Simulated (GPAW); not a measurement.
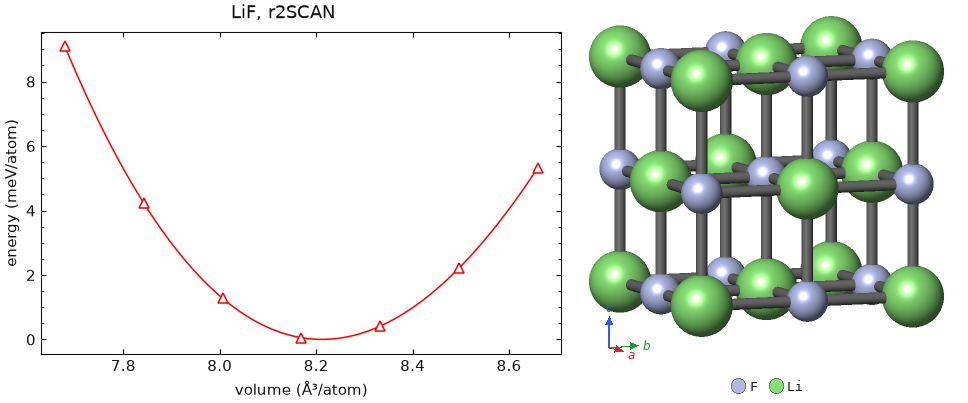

The figure shows the energy against volume for LiF, space group Fm-3m (No. 225). The conventional cell is drawn beside the plot.

Structure:
```
CELL_PARAMETERS angstrom
0.00000 2.01400 2.01400
2.01400 0.00000 2.01400
2.01400 2.01400 0.00000
ATOMIC_POSITIONS crystal
F 0.50000 0.50000 0.50000
Li 0.00000 0.00000 0.00000
```

Computed with GPAW 26.7.0: PAW DFT in plane waves, on a grid or in atomic orbitals, no spin polarisation; energies at scaled volumes of the given cell, shape and fractions fixed, counted from the fit's minimum, third-order Birch-Murnaghan fit. Level: r2SCAN.

```csv
setting,value
k mesh,11×11×11
occupations,Fermi–Dirac
smearing width,0.05 eV
potentials,GPAW PAW data sets (gpaw data 1.2.1)
wave cutoff,800 eV
program settings,basis pw
```

This calculation gives: equilibrium volume 8.21 Å³/atom and bulk modulus 75.9 GPa.

Now the level changes from r2SCAN to LDA. How do these quantities change?

The equilibrium volume falls from 8.21 to 7.78 Å³/atom (−5.2 %) and the bulk modulus rises from 75.9 to 85.7 GPa (+13 %).

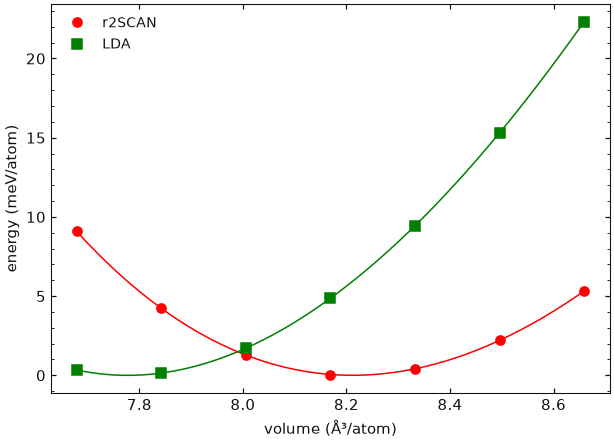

The two results together.

For both, limits of the calculation: the fit and the printed pressures may not fully agree, or the minimum may lie near the end of the range.

V0 and the bulk modulus come from third-order Birch–Murnaghan fits.

Wall-clock times with 2 atoms in the input: LDA equation of state, 99 s on one thread of Arm Neoverse N1; r2SCAN equation of state, 4.5 min on one thread of Intel Xeon Platinum 8259CL (Skylake/Cascade Lake). The times give a sense of scale, and aren't a controlled comparison. The hosts were shared with other jobs.
